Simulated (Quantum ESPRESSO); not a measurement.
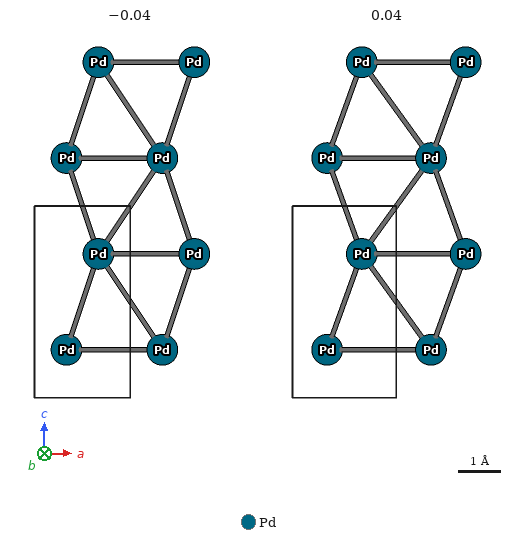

A crystal of Pd (set up in P6_3/mmc), held at several strains, with the atoms relaxed (per unit of the tabulated number the cell is strained by 1.0 along a, 1.0 along [−1 −2 0]). The picture shows the first and the last member. Style: ball-and-stick. Shown: the cell of the calculation, repeated 2 × 1 × 2 with one cell outlined, along the b axis.

Computed with Quantum ESPRESSO 7.5: PBEsol, GBRV 1.5 PBEsol. Settings: plane-wave cutoff 612.3 eV; k-point mesh 11 × 11 × 6; occupations fermi-dirac; smearing width 0.05 eV; no spin polarisation.

| strain | energy (meV/atom) |
| --- | --- |
| −0.04 | −12.30 |
| −0.02 | −23.75 |
| −0.01 | ? |
| 0 | 0.00 |
| 0.01 | 22.29 |
| 0.02 | 50.24 |
| 0.04 | 120.31 |

One row is withheld. What does the calculation give there?

A parabola through three neighbouring rows (−0.02, 0, 0.01) gives, with Lagrange weights, (0.3333)(−23.75) + (1.0000)(0.00) + (−0.3333)(22.29) = −15.35 meV/atom. The calculation gives −15.68 meV/atom. The estimate is 0.33 meV/atom too high. The lowest tabulated energy lies at −0.02, so the unstrained cell isn't a minimum along this strain at this level. From the first member to the last: Pd–Pd 2.672 → 2.895 Å, Pd–Pd 2.782 → 2.855 Å.

The whole series:

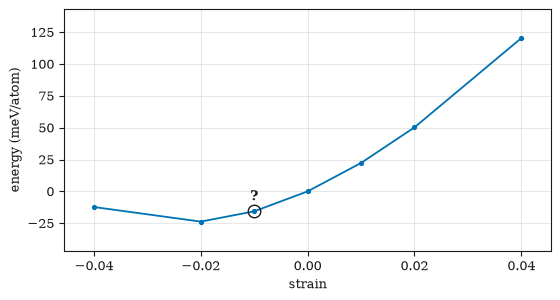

Whether another phase lies lower wasn't checked.

Timing: 7 timed runs behind this (PBEsol relaxation; inputs of 2 atoms) took 11 to 16 s of wall time each (median 14 s), on 2 MPI ranks of Intel Xeon Platinum 8488C (Sapphire Rapids). Launch command: `OMP_NUM_THREADS=1 mpirun -n 2 pw.x -nk 2 -in pw.in > pw.out`. The hosts were shared with other jobs, which can slow a run.
